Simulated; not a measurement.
CaCN2

```xyz
12
Lattice="-1.2682 1.5156 3.1458 0.0000 1.9762 -3.1458 -13.7879 -5.0075 -3.1458" Properties=species:S:1:pos:R:3 pbc="T T T"
N   -13.4722   -2.9166   -1.8322
N    -8.0308   -2.9166   -1.8323
N    -3.8574    0.5753   -1.8323
N   -11.1987   -2.0909   -1.3135
N    -5.7572   -2.0909   -1.3135
N    -1.5839    1.4010   -1.3136
Ca   -5.4414    0.0000    0.0000
Ca   -9.6147   -1.5157   -3.1458
Ca    0.0000    0.0000    0.0000
C   -12.3354   -2.5037   -1.5729
C    -6.8940   -2.5038   -1.5729
C    -2.7208    0.9881   -1.5729
```

Space group R-3m.

Level of theory: DFT, PAW plane waves, PBE.

### What will maps of the valence pseudo-density and electron localisation function show?

C–N (1.24 Å): the density is about 2.9 e/Å³ at the midpoint; the ELF peaks at about 0.85 between the atoms (inside overlapping PAW spheres, so only a guide): a short, multiple covalent bond.

### Metal or insulator at this level of theory?

It is gapped, with a Kohn–Sham gap of 3.7 eV at the computed k-points, an upper bound to the gap of this method.

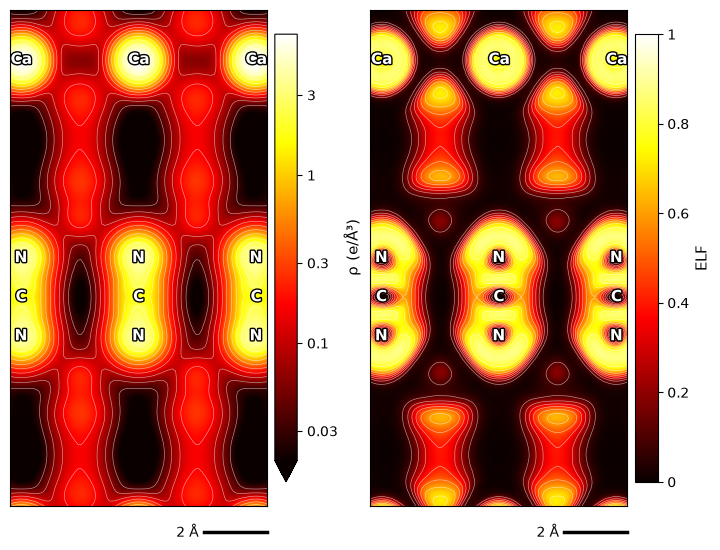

Computed valence pseudo-density and electron localisation function on the (100) plane of the conventional cell, in this order. 

The run behind this (4 atoms in its input) took 26 s of wall time on 2 threads of Arm Neoverse V1. The command was `dft run input.yaml --threads 2 --pin off --max-ram 3584MiB --backend cpu --events-out ev --progress --plain --runs-dir out`. The host was shared, so the time is rough. The program was a development build.
